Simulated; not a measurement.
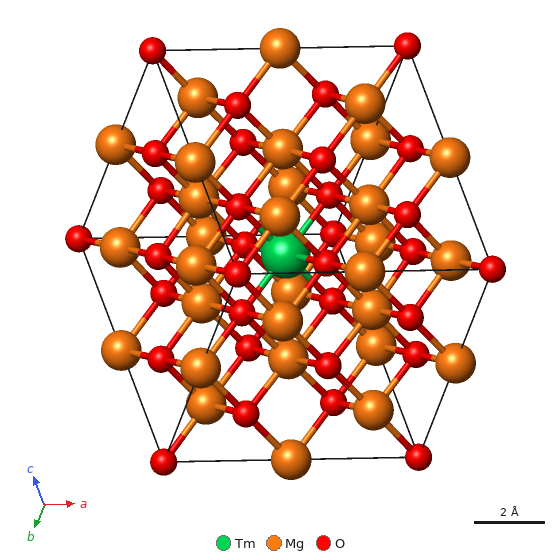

Crystal structure, ball-and-stick style, seen from a general direction. The outline marks the supercell. The host is MgO, in a cell of 32 sites, and the cell carries a charge of +1.

Question: What imperfection does the supercell contain?

Answer: Thulium on a magnesium site (a substitutional impurity). It is bonded to six O in an octahedral arrangement at about 2.2 Å.

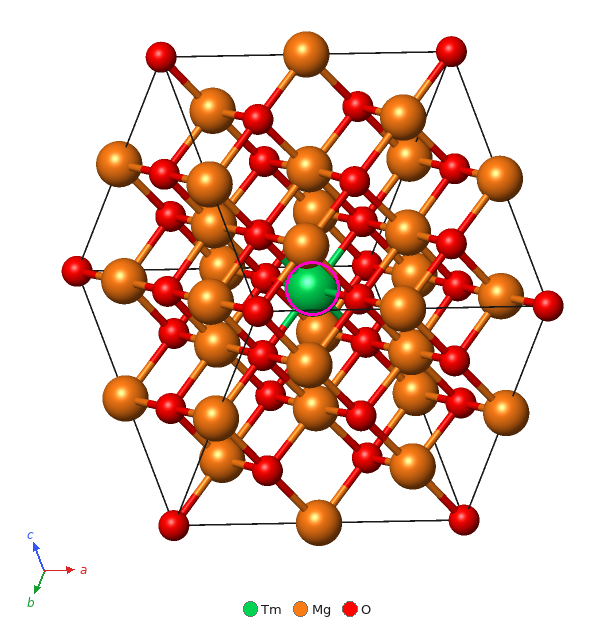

The same cell with a ring at the defect's site.

The atoms were relaxed in the host's cell with DFT PBE+U, scalar-relativistic, plane waves, PAW.

The PBE+U relaxation behind this (32 atoms in its input) took 53 s of wall time on 8 threads of Arm Neoverse V1, with a peak memory of 2.1 GiB. The machine was shared, so the time is rough. The program was a development build.
